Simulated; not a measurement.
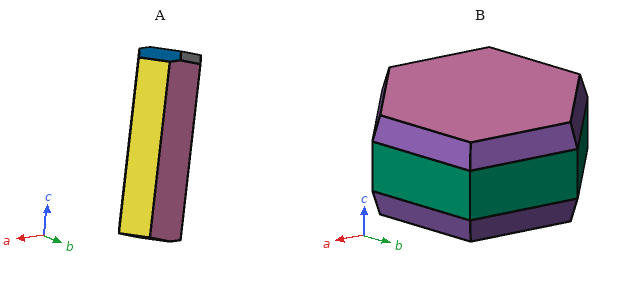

BFDH (Bravais–Friedel–Donnay–Harker) growth shapes, computed from the cell and space group alone: each face lies at a distance from the centre proportional to 1/d(hkl), with d taken for the first order that the space group does not extinguish. The rule ignores bonding, solvent and kinetics. Forms under 0.4 % of the area are left out.

1. Co: space group P6_3/mmc (No. 194), a = 2.494 Å, b = 2.494 Å, c = 8.088 Å, α = 90.00°, β = 90.00°, γ = 120.00°; coordinates from a relaxation with DFT PBE, scalar-relativistic, plane waves, PAW
2. C: space group C2/m (No. 12), a = 4.436 Å, b = 7.597 Å, c = 1.282 Å, α = 90.00°, β = 97.29°, γ = 90.00°; coordinates from a relaxation with DFT PBE, scalar-relativistic, plane waves, PAW; the starting structure was generated, so it need not be a known form of this composition

Match each shape to its cell.

Answer. 1 is B (20 faces; forms {002}, {100}, {101}); 2 is A (12 faces; forms {110}, {020}, {001}, {1 1 -1}).

Timing: of two timed runs behind this (PBE cell relaxation), the shorter needed 3.4 min of wall time and the longer 19 min, on one thread (processor not recorded). The program was a development build.
